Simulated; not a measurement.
System: AgO, space group F-43m (No. 216).

The given structure:
```cif
data_structure
_symmetry_space_group_name_H-M 'P 1'
_symmetry_Int_Tables_number 1
_cell_length_a 3.4054
_cell_length_b 3.4054
_cell_length_c 3.4054
_cell_angle_alpha 60.000
_cell_angle_beta 60.000
_cell_angle_gamma 60.000
_cell_volume 27.93
loop_
_atom_site_label
_atom_site_type_symbol
_atom_site_fract_x
_atom_site_fract_y
_atom_site_fract_z
_atom_site_occupancy
Ag1 Ag 0.00000 0.00000 0.00000 1
O1 O 0.75000 0.75000 0.75000 1
```

One of the inputs:
```
crystal:
  lattice:
    - [0.0, 2.408, 2.408]
    - [2.408, 0.0, 2.408]
    - [2.408, 2.408, 0.0]
  atoms:
    - { symbol: Ag, position: [0.0, 0.0, 0.0] }
    - { symbol: O, position: [0.75, 0.75, 0.75] }
kpoints:
  mp_grid: { grid: [9, 9, 9] }
  band_path:
    path:
      - [0.0, 0.0, 0.0]
      - [-0.5, -0.5, 0.0]
      - [-0.375, -0.375, 0.25]
      - [-0.375, 0.0, 0.375]
      - [0.0, 0.0, 0.0]
      - [0.0, 0.0, 0.5]
      - [-0.5, -0.25, 0.25]
      - [-0.5, -0.5, 0.0]
    npoints: 8
scf:
  occupations: { method: fermi_dirac, width: 0.02 }
hamiltonian:
  xc: pbesol
  pseudopotentials: { kind: all_electron, datasets: crystal }
output:
  forces: true
  stress: true
  eigenvalues: true
  efg: { contact_densities: true }
```

Launched with:
```bash
dft run input.yaml --threads 1 --pin off --max-ram 3072MiB --backend cpu --events-out ev --progress --plain --runs-dir out
```

Computed with an electronic-structure code: periodic Kohn-Sham DFT of a crystal at fixed atoms, scaled to the stated factor times the given cell; pressure positive in compression. Level: PBEsol.

- method: all-electron PAW
- relativity: scalar
- k mesh: 9×9×9
- occupations: Fermi–Dirac
- smearing width: 0.02 eV
- nucleus: Gaussian

V(given) is 13.96 Å³/atom.

What does the calculation give for the pressure against V/V(given)? The V/V(given) takes the values 0.94, 0.96, 0.98, 0.99, 1.00, 1.01, 1.02, 1.04, 1.06.

The pressure falls from 22.5 GPa at V/V(given) 0.94 to 2.7 GPa at 1.06.

```json
{"V/V(given)": "0.94", "pressure (GPa)": "22.5"}
{"V/V(given)": "0.96", "pressure (GPa)": "18.2"}
{"V/V(given)": "0.98", "pressure (GPa)": "14.4"}
{"V/V(given)": "0.99", "pressure (GPa)": "12.6"}
{"V/V(given)": "1.00", "pressure (GPa)": "11.0"}
{"V/V(given)": "1.01", "pressure (GPa)": "9.4"}
{"V/V(given)": "1.02", "pressure (GPa)": "7.9"}
{"V/V(given)": "1.04", "pressure (GPa)": "5.2"}
{"V/V(given)": "1.06", "pressure (GPa)": "2.7"}
```

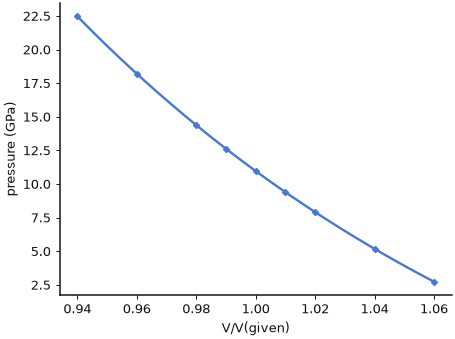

Limits of the calculation: the volumes run don't bracket the minimum of the energy, so any equilibrium value is extrapolated.

Cost: 9 timed runs behind this (inputs of 2 atoms) needed 4.5 to 11 s of wall time each (median 4.9 s), on one thread of Intel Xeon 6975P-C (Granite Rapids). The hosts were shared with other jobs. The program was a development build.
